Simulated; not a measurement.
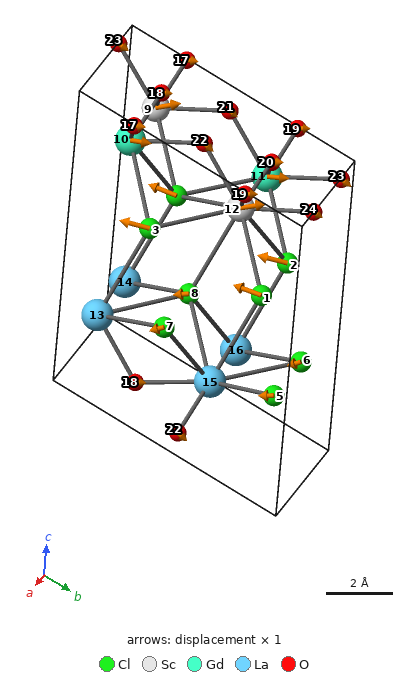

A relaxation of crystalline La₂GdScCl₄O₄ (set up in P1). The starting structure is drawn; orange arrows show the displacements (the part carried along by the change of the cell is left out), at their true length.

Style: ball-and-stick. Shown: the cell of the calculation, reduced to other axes, slightly off an axis. Lengths and directions refer to the drawn axes.

Level of theory: DFT PBE+U, scalar-relativistic, plane waves, PAW. Set-up: plane-wave cutoff 420 eV; k-point mesh 2 × 2 × 2; occupations gaussian; smearing width 0.02 eV; U Gd 4.0 eV; collinear spin; cell and atoms relaxed; force threshold 0.03 eV/Å; at most 45 steps.

Question: Describe the change and its energy.

Answer: After 23 accepted moves (26 points after the start) the energy has fallen by 74.2 meV per atom. The largest force component goes from 2.6 to 0.0018 eV/Å. Pressure: −1.31 GPa at the start and 0.00 GPa at the end. The SCF was repeated 3 times at an unchanged geometry on a basis and grid sized afresh for the cell, which shifted the energy by 7.5 meV per atom at most. The largest moves relative to the cell, 0.97 Å, are those of Cl atoms. By element the largest moves are Cl 0.97 Å, Sc 0.81 Å, Gd 0.70 Å, O 0.40 Å, La 0.05 Å. Cell: a 7.939 → 7.849 Å (−1.1 %), b 7.939 → 8.127 Å (+2.4 %), c 9.000 → 8.778 Å (−2.5 %), α 116.2° → 103.5°, β 116.2° → 116.6°. Volume +9.0 %. Among the contacts that change: Cl–Sc 3.124 → 5.023 Å, Cl–Sc 3.154 → 5.023 Å, Cl–Gd 3.097 → 4.772 Å, Cl–Gd 3.151 → 4.772 Å. Near contacts open: Cl–Gd (3.10 → 4.77 Å), Cl–Gd (3.11 → 4.77 Å), Cl–Gd (3.15 → 4.77 Å), Cl–Gd (3.18 → 4.42 Å). Among the angles between lasting bonds that change: Cl–Sc–O 141.7° → 104.6°, Cl–Sc–O 141.4° → 104.6°, Cl–Sc–O 140.3° → 104.6°. The run took 6.1 min on 8 threads of Intel(R) Xeon(R) Platinum 8259CL CPU @ 2.50GHz (Skylake/Cascade Lake), with other jobs on the host, peak memory 3.4 GiB.
